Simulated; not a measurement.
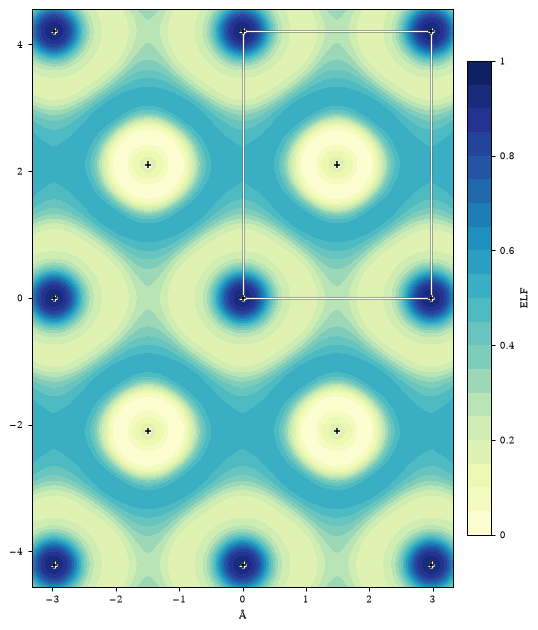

The ELF on a plane through atoms (crosses mark nuclei in the plane).

Theory: Kohn-Sham DFT of a periodic cell, HSE06, built-in PAW.

Candidates:
A. Al, a = 2.76 Å, b = 2.76 Å, c = 4.77 Å, α = 90.00°, β = 90.00°, γ = 120.00°. Space group P6₃/mmc; a cell that goes back to a database of computed crystals (as listed there, or changed since), not necessarily the ambient phase; computed pressure about 5 GPa in this cell.
B. AlCu, a = 2.98 Å, b = 2.98 Å, c = 2.98 Å, α = 90.00°, β = 90.00°, γ = 90.00°. Space group Pm-3m; a cell that goes back to a database of computed crystals (as listed there, or changed since), not necessarily the ambient phase.
C. Ir, a = 2.75 Å, b = 2.75 Å, c = 4.46 Å, α = 90.00°, β = 90.00°, γ = 120.00°. Space group P6₃/mmc; a cell that goes back to a database of computed crystals (as listed there, or changed since), not necessarily the ambient phase; computed pressure about −15 GPa in this cell.

Which system is this?

Answer. Candidate B: AlCu on the (110) plane of the conventional cell, which holds Cu and Al. Al–Cu (2.58 Å): the ELF is about 0.40 at the midpoint.

Time and hardware: 3 timed runs behind this (HSE06 single point; inputs of 2 atoms) took 9.2 to 20 s of wall time each, on one NVIDIA H100 GPU, with 2 threads of AMD EPYC 7R13 (Zen 3). The hosts were shared, so the times are rough. The program was a development build.
